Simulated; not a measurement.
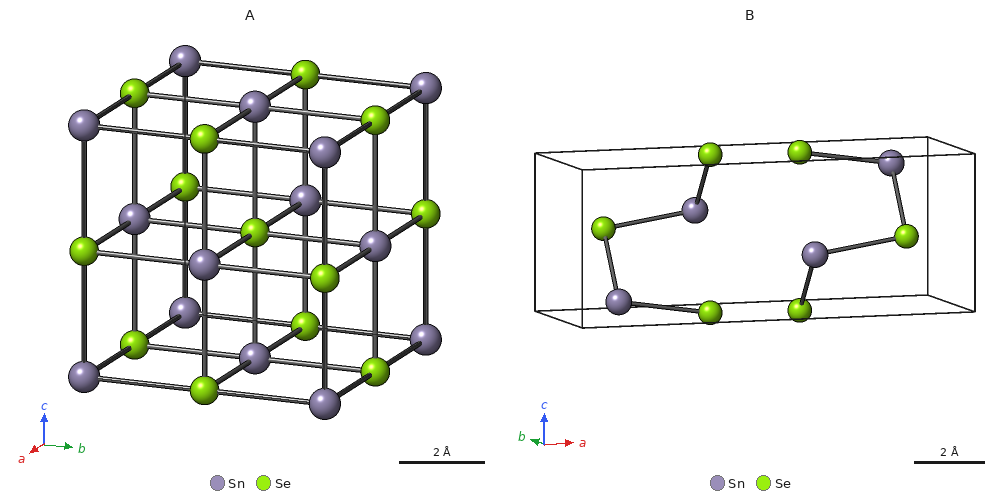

Two structures of SnSe, each relaxed (cell and atoms) at zero pressure; conventional cells in solid outline, small ones repeated, each panel with its own scale. Alike in all runs: unnamed code; functional BLYP; dispersion D4; potentials built-in PAW; cutoff 420 eV; occupations fermi-dirac, width 0.05 eV; no spin polarisation; no spin-orbit coupling.

**Give the type and space group of each panel.**

A: rock salt (NaCl type), Fm-3m; B: 8 atoms a cell on a primitive orthorhombic lattice, Pnma.

**Rank them by energy, lowest first.**

B, then A (+26 meV/atom), static energies at zero smearing.

**Collect the results in a table.**

| panel | space group | E − E(lowest) (meV/atom) | volume (Å³/atom) | gap (eV) |
| --- | --- | --- | --- | --- |
| B | Pnma | 0 | 28.5 | 0.79 |
| A | Fm-3m | 26 | 29.7 | 0.07 |

The starts are database entries or structure types tried for this composition, and the most stable form need not be among them. Approximate functionals can misorder forms that lie within a few tens of meV/atom, as they do the rutile and anatase forms of TiO₂. Gaps are the least found among the computed k-points; where the band edges lie elsewhere, the true gap is smaller, at times by an eV.

Caveat: the plane-wave basis is chosen anew once the cell has moved, so the energies of steps on either side of that aren't comparable; semilocal functionals give gaps below the measured ones; gaps of a few tenths of an eV or less are fragile: at this level of theory the bands may already be inverted off the mesh, while measured gaps, where the compound is known, are often wider than semilocal functionals give.

Run times: of two timed runs behind this (BLYP+D4 cell relaxation; inputs of 2 to 8 atoms), the shorter took 9.5 s of wall time and the longer 90 s, on 2 to 4 threads of Arm Neoverse V1 or Intel Xeon at 2.7 GHz. Launch command of the longer: `dft run input.yaml --threads 4 --pin off --max-ram 11264MiB --backend cpu --events-out ev --progress --plain --runs-dir out`. The hosts were shared, so the times are rough. The program was a development build.
